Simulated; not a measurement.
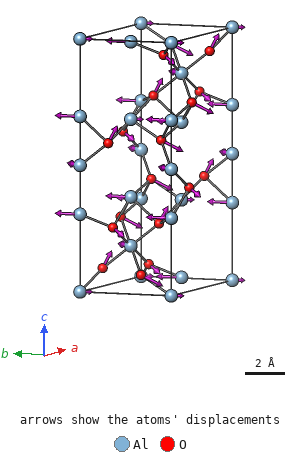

Lattice vibrations of solid Al$_{2}$O$_{3}$, at the zone centre. The optical levels lie at 283, 330 (×3), 386 (×4), 452, 468 (×2), 521 (×2), 534 (×2), 541, 543, 580 (×2), 612, 638, 700 (×2), 711 (×2), 730, 751 cm⁻¹. One mode is drawn. The purple arrows are the displacements of the atoms (eigenvector over the root of the mass), of arbitrary overall length and sign. Style: ball-and-stick. Shown: the conventional cell (3 times the calculation's cell), from a free direction. Lengths and directions refer to the drawn axes.

Theory: DFT r2SCAN, scalar-relativistic, plane waves, PAW. Settings: plane-wave cutoff 500 eV; k-point mesh 6 × 6 × 6; occupations gaussian; smearing width 0.05 eV; no spin polarisation.

Frequencies are those without the non-analytic (LO–TO) term.

Question: Which of these frequencies is the drawn mode's?

Answer: The level at 580 cm⁻¹. This is the E_u mode (doubly degenerate; one member of the set is drawn), optical level 10 of 16, counted from below, infrared-active by symmetry. It stretches the shortest Al–O bonds (1.83 Å); the kinetic energy is shared as O 51 %, Al 49 %.

A run of the r2SCAN phonon calculation behind this took 6.2 min on 2 threads of Arm Neoverse V2, with a peak memory of 1.4 GiB. Launch command: `dft run input.yaml --threads 2 --pin off --max-ram 5120MiB --backend cpu --events-out ev --progress --plain --runs-dir out`. The host was shared, so the time is rough. The program was a development build.
